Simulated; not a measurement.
System: Ti₆O, space group P-31m (No. 162).

Structure:
```
Ti O
1.0
     5.11741    0.00000    0.00000
    -2.55871    4.43181    0.00000
     0.00000    0.00000    4.75939
Ti O
6 1
Direct
  0.33075 0.00000 0.25936
  0.00000 0.33075 0.25936
  0.66925 0.66925 0.25936
  0.00000 0.66925 0.74064
  0.66925 0.00000 0.74064
  0.33075 0.33075 0.74064
  0.00000 0.00000 0.00000
```

Method: harmonic phonon frequencies at the zone centre with atoms at rest in the given cell, without the long-range term of polar modes, the three translations left out, imaginary frequencies are negative; plane waves with PAW datasets, Γ-centred k mesh. Level: PBE, no spin polarisation.

- wave cutoff: 420 eV
- k mesh: 12×12×8
- occupations: Fermi–Dirac
- smearing width: 0.15 eV
- pressure: 0 GPa
- phonon method: linear response

Predict the zone-centre optical phonon frequencies (the three acoustic modes are left out).

No frequency is imaginary, so the structure is stable to these displacements (zone-boundary modes weren't tested here). The highest mode lies at 481.8 cm⁻¹. The optical modes lie at 136.5 (×2), 175.0 (×2), 183.3 (×2), 214.1, 217.8 (×2), 244.5, 247.6 (×2), 254.5, 265.3, 333.8, 467.6 (×2), 481.8 cm⁻¹.

```json
{"frequency (cm⁻¹)": "136.5"}
{"frequency (cm⁻¹)": "136.5"}
{"frequency (cm⁻¹)": "175.0"}
{"frequency (cm⁻¹)": "175.0"}
{"frequency (cm⁻¹)": "183.3"}
{"frequency (cm⁻¹)": "183.3"}
{"frequency (cm⁻¹)": "214.1"}
{"frequency (cm⁻¹)": "217.8"}
{"frequency (cm⁻¹)": "217.8"}
{"frequency (cm⁻¹)": "244.5"}
{"frequency (cm⁻¹)": "247.6"}
{"frequency (cm⁻¹)": "247.6"}
{"frequency (cm⁻¹)": "254.5"}
{"frequency (cm⁻¹)": "265.3"}
{"frequency (cm⁻¹)": "333.8"}
{"frequency (cm⁻¹)": "467.6"}
{"frequency (cm⁻¹)": "467.6"}
{"frequency (cm⁻¹)": "481.8"}
```

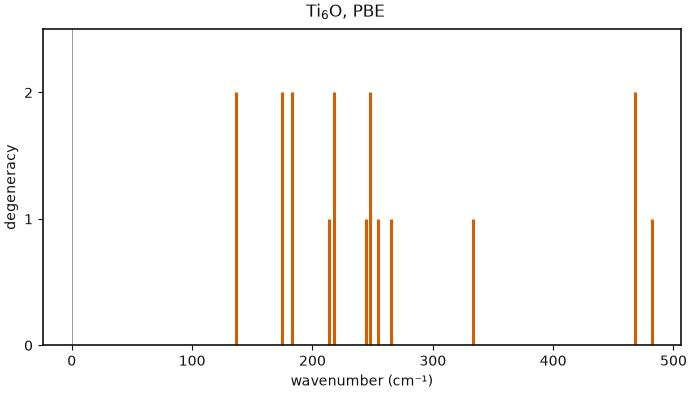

Caveats: metal sensitive to the k mesh; no spin polarisation, a magnetic state may lie lower.
